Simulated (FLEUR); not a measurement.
## Energy of Pt along an even scaling of the cell

System: Pt (Im-3m, 1 atom in the cell).
Method: Kohn-Sham DFT of a periodic cell, PBE, all-electron, no spin polarisation (FLEUR MaX-R8.1 (later development tree)).

The 7 runs differ only in the geometry, by an even scaling of the cell at fixed fractional positions. The structure derives from a Materials Project entry.

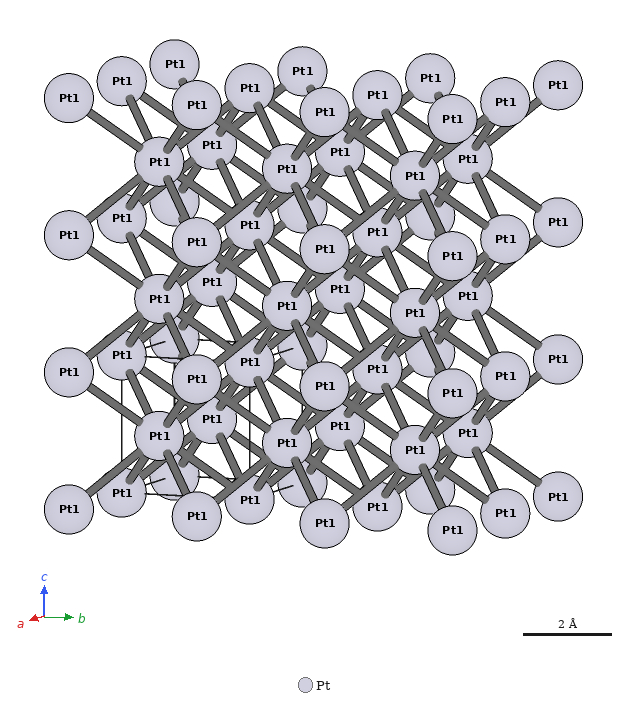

Figure 1. The structure of run 4 (ball-and-stick view of the cell 2 times as large as that of the calculation, set on its symmetry axes, repeated 2 × 3 × 3, seen slightly off an axis; atoms are numbered from 1 in the order of the input).

### Input of run 4
```
<?xml version="1.0" encoding="UTF-8" standalone="no"?>
<fleurInput fleurInputVersion="0.39">
   <comment>
      Pt                                                                                                  
   </comment>
   <calculationSetup>
      <cutoffs Kmax="4.17" Gmax="12.9" GmaxXC="12.9" numbands="0"/>
      <scfLoop itmax="60" minDistance="0.00001" maxIterBroyd="15" imix="Anderson" alpha="0.05" precondParam="0.0" spinf="2.0" sdNocoIR="T"/>
      <coreElectrons ctail="T" frcor="F" kcrel="0" coretail_lmax="0"/>
      <xcFunctional name="pbe" relativisticCorrections="F"/>
      <magnetism jspins="1"/>
      <soc l_soc="F" theta="0.0" phi="0.0" spav="F"/>
      <expertModes spex="0" secvar="F"/>
      <geometryOptimization l_f="T" forcealpha="1.0" forcemix="BFGS" epsdisp="0.0005" epsforce="0.0002"/>
      <ldaU l_linMix="F" mixParam="0.05" spinf="1.0"/>
   </calculationSetup>
   <cell>
      <bzIntegration valenceElectrons="18.0" mode="hist" fermiSmearingEnergy="0.00183747">
         <kPointListSelection listName="default-1"/>
         <!-- k-points included here -->
         <xi:include xmlns:xi="http://www.w3.org/2001/XInclude" href="kpts.xml"> </xi:include>
      </bzIntegration>
      <!-- symmetry operations included here -->
      <xi:include xmlns:xi="http://www.w3.org/2001/XInclude" href="sym.xml"> </xi:include>
      <bulkLattice scale="1.0">
         <bravaisMatrix>
            <row-1>   -2.9937419211138119     2.9937419211138119     2.9937419211138119</row-1>
            <row-2>    2.9937419211138119    -2.9937419211138119     2.9937419211138119</row-2>
            <row-3>    2.9937419211138119     2.9937419211138119    -2.9937419211138119</row-3>
         </bravaisMatrix>
      </bulkLattice>
   </cell>
   <atomSpecies>
      <species name="Platinum (Pt)" element="Pt" atomicNumber="78">
         <mtSphere radius="2.35" gridPoints="793" logIncrement="0.017"/>
         <atomicCutoffs lmax="10" lnonsphr="8"/>
         <electronConfig flipSpins="F">
            <coreConfig>(1s1/2) (2s1/2) (2p1/2) (2p3/2) (3s1/2) (3p1/2) (3p3/2) (4s1/2) (3d3/2) (3d5/2) (4p1/2) (4p3/2) (4d3/2) (4d5/2) (4f5/2) (4f7/2)</coreConfig>
            <valenceConfig>(5s1/2) (5p1/2) (5p3/2) (6s1/2) (5d3/2) (5d5/2)</valenceConfig>
            <stateOccupation state="(6s1/2)" spinUp="0.500000" spinDown="0.500000"/>
            <stateOccupation state="(5d3/2)" spinUp="1.800000" spinDown="1.800000"/>
            <stateOccupation state="(5d5/2)" spinUp="2.700000" spinDown="2.700000"/>
         </electronConfig>
         <energyParameters s="6" p="6" d="5" f="5"/>
         <lo type="SCLO" l="0" n="5" eDeriv="0"/>
         <lo type="SCLO" l="1" n="5" eDeriv="0"/>
         <lo type="SCLO" l="1" n="5" eDeriv="1"/>
         <lo type="SCLO" l="2" n="5" eDeriv="2"/>
         <lo type="SCLO" l="3" n="5" eDeriv="2"/>
      </species>
   </atomSpecies>
   <atomGroups>
      <atomGroup species="Platinum (Pt)">
         <relPos label="                   1">.0000000000 .0000000000 .0000000000</relPos>
         <force calculate="T" relaxXYZ="TTT"/>
      </atomGroup>
   </atomGroups>
   <output dos="F" band="F" slice="F">
      <checks vchk="F" cdinf="F"/>
      <bandDOS minEnergy="-.5*Htr" maxEnergy="0.5*Htr" sigma="0.015" storeEVData="T"/>
      <vacuumDOS vacdos="F" integ="F" star="F" nstars="0" locx1="0.0" locy1="0.0" locx2="0.0" locy2="0.0" nstm="0" tworkf="0.0"/>
      <unfoldingBand unfoldBand="F" supercellX="1" supercellY="1" supercellZ="1"/>
      <plotting iplot="0" polar="F">
         <plot TwoD="T" vec1="  1.0  0.0  0.0" vec2="  0.0  1.0  0.0" vec3="  0.0  0.0  1.0" zero="  0.0  0.0  0.0" file="plot"/>
      </plotting>
      <chargeDensitySlicing numkpt="0" minEigenval="0.0" maxEigenval="0.0" nnne="0" pallst="F"/>
      <specialOutput eonly="F"/>
      <moessbauerParams electricFieldGradient="T" isomerShift="T" coreHyperfine="T" valenceHyperfine="T"/>
      <magneticCircularDichroism mcd="F" energyLo="-10.0" energyUp="0.0"/>
   </output>
  <!-- We include the file relax.xml here to enable relaxations (see documentation) -->
  <xi:include xmlns:xi="http://www.w3.org/2001/XInclude" href="relax.xml"> <xi:fallback/> </xi:include>
</fleurInput>
```

Command:
```bash
inpgen -f crystal.txt -profile fastHighL; fleur_MPI
```

Lattice vectors (Å) and fractional positions of run 4:
```
  -1.584220    1.584220    1.584220
   1.584220   -1.584220    1.584220
   1.584220    1.584220   -1.584220
Pt  0.000000  0.000000  0.000000
```

Run 6 has the same physical settings and fractional positions; its lattice vectors (Å) are:
```
  -1.605067    1.605067    1.605067
   1.605067   -1.605067    1.605067
   1.605067    1.605067   -1.605067
```

### Results, with one run withheld

| run | volume per atom (Å³) | free energy per atom, from the lowest run given (meV) |
| --- | --- | --- |
| 1 | 14.950 | 39.84 |
| 2 | 15.268 | 15.09 |
| 3 | 15.586 | 2.28 |
| 4 | 15.904 | 0.00 |
| 5 | 16.222 | 6.86 |
| 6 | 16.540 | ? |
| 7 | 16.858 | 44.07 |

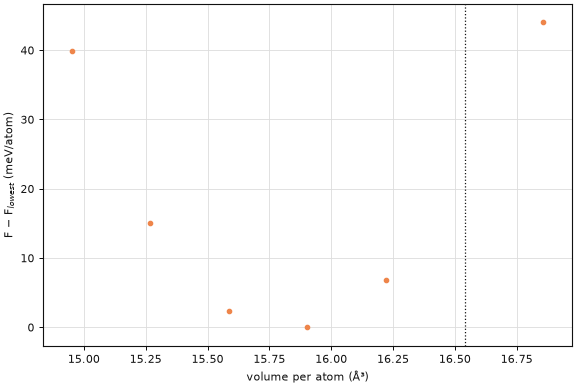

Figure 2. Free energy per atom of the runs given; the dotted line marks run 6.

Fit the runs given and predict run 6.

A cubic polynomial in V^(−2/3) (the Birch–Murnaghan form), fitted to the 6 runs given, misses them by at most 0.03 meV per atom. With x = V^(−2/3) − 0.15897 Å⁻², it reads F = −0.27908 + 599.2 x + 1.0584e+06 x² + 4.5906e+06 x³ (meV per atom). At run 6 it gives 21.91 meV per atom, and the run itself gives 21.78. The fit has its minimum at 15.819 Å³ per atom, where V d²F/dV² gives 239 GPa: the bulk modulus at this level, since symmetry fixes the shape and the positions.

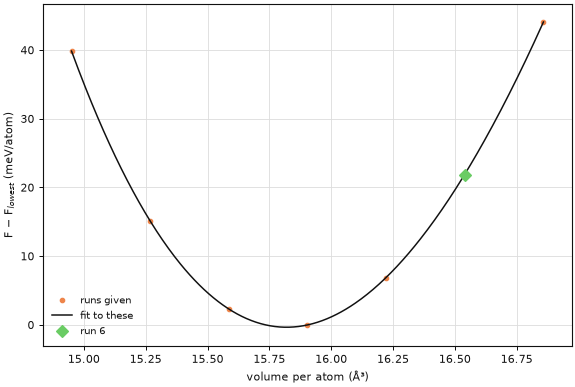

Figure 3. The fit and the withheld run.

### Output (run 6)
```
Welcome to FLEUR        (www.flapw.de)
      MaX-Release 8.1          (www.max-centre.eu)

 ========== k-point set info ==========
 Selected k-point list: default-1
 k-point list type: mesh
 12 x 12 x 12
 Number of k points: 72

 ------------Calculation Setup---------------------------
 Number of MPI-tasks      :            1
 Number of PE/node        :            1
 Number of OMP-threads    :            1
 Most efficient MPI parallelization for:
           1           2           3           4           6           8           9          12          18          24          36          72
 Additional eigenvalue parallelization possible
 Number of basis functions:          183
 Approximate size of matrices (H+S) per k-point:         0.000 GB
 --------------------------------------------------------

 Iteration:     1   Distance:      17.35139555 me/bohr^3

 Iteration:     2   Distance:      15.64111193 me/bohr^3

 Iteration:     3   Distance:       6.95185310 me/bohr^3

 Iteration:     4   Distance:       3.31617767 me/bohr^3

 Iteration:     5   Distance:       3.57091327 me/bohr^3

 Iteration:     6   Distance:       0.18185784 me/bohr^3

 Iteration:     7   Distance:       0.30370003 me/bohr^3

 Iteration:     8   Distance:       0.01677278 me/bohr^3

 Iteration:     9   Distance:       0.01316843 me/bohr^3

 Iteration:    10   Distance:       0.00310216 me/bohr^3

 Iteration:    11   Distance:       0.00056283 me/bohr^3

 Iteration:    12   Distance:       0.00020399 me/bohr^3

 Iteration:    13   Distance:       0.00001068 me/bohr^3

 Iteration:    14   Distance:       0.00000505 me/bohr^3

 ********************************************************************
 Run finished successfully
 Stop message:
   all done
 ********************************************************************
```

Notes: Spin–orbit coupling is left out, which matters for Pt.

Wall time of the runs: PBE equation of state (6 runs), 11 to 13 s each; PBE single point, 28 s. They ran on one thread of Intel Xeon Platinum 8375C (Ice Lake). This isn't a like-for-like benchmark. The hosts were shared with other jobs.
